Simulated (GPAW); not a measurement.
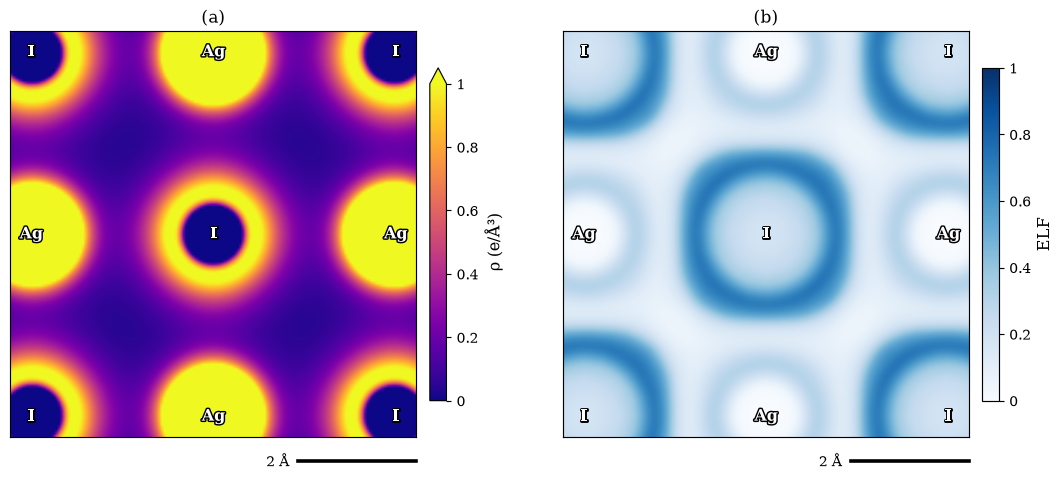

Figure 1: AgI. (a) valence electron density; (b) electron localisation function on the (100) plane of the conventional cell.

Space group Fm-3m; a structure from a database of computed crystals, not necessarily the ambient phase; computed pressure about −3 GPa in this cell.

The calculation used Kohn-Sham DFT of a periodic cell, PBEsol, PAW data sets made by gpaw-setup for the functional (GPAW 26.7.0).

Core electrons are frozen (PAW), and the valence fields are smoothed inside the atomic spheres.

Input

```
import spglib
from ase import Atoms
from ase.dft.bandgap import bandgap
from ase.io import read, write
from ase.units import Bohr, GPa
from gpaw import GPAW, PW, setup_paths
from gpaw.elf import elf_from_dft_calculation

setup_paths.insert(0, '.')

atoms = read('AgI.cif')
cell, positions, numbers = spglib.find_primitive(
    (atoms.cell[:], atoms.get_scaled_positions(), atoms.numbers), symprec=1e-4)
atoms = Atoms(numbers, cell=cell, scaled_positions=positions, pbc=True)

calc = GPAW(mode=PW(510),
            xc='PBEsol',
            kpts={'size': (5, 5, 5), 'gamma': True},
            occupations={'name': 'fermi-dirac', 'width': 0.01},
            nbands=23,
            convergence={'density': 1e-05, 'energy': 1e-05},
            maxiter=150,
            txt='gpaw.txt')
atoms.calc = calc
energy = atoms.get_potential_energy()
forces = atoms.get_forces()
stress = atoms.get_stress()
calc.write('gs.gpw')
write('result.traj', atoms)
print(f'Energy: {energy:.6f} eV')
print('Forces (eV/A):')
print(forces.round(4))
print('Stress (GPa):', (stress / GPa).round(3))
print('Fermi level:', round(calc.get_fermi_level(), 4), 'eV')
print(f'Gap: {bandgap(calc)[0]:.4f} eV, direct: {bandgap(calc, direct=True)[0]:.4f} eV')

# fields on the real-space grid
write('density.cube', atoms, data=calc.get_pseudo_density() * Bohr**3)
write('potential.cube', atoms, data=calc.get_electrostatic_potential())
write('elf.cube', atoms, data=elf_from_dft_calculation(calc).data)
```

Launched as:

```sh
gpaw-setup -f PBEsol Ag I
OMP_NUM_THREADS=1 python run.py
```

Below, planes, directions and counts refer to the conventional cell (a = 6.17 Å, b = 6.17 Å, c = 6.17 Å, α = 90.00°, β = 90.00°, γ = 90.00°).

Interpret the plot.

Answer.
- The plane passes through I and Ag nuclei.
- Ag–I (3.08 Å): the density is about 0.21 e/Å³ at the midpoint; the ELF is about 0.30 at the midpoint and 0.15 at its lowest between the atoms.
- Between the atoms the lowest density in this plane is 0.05 e/Å³.

The GPAW run behind this (2 atoms in its input) took 11 s on one thread of AMD EPYC 7B13 (Zen 3). The host was shared with other jobs.
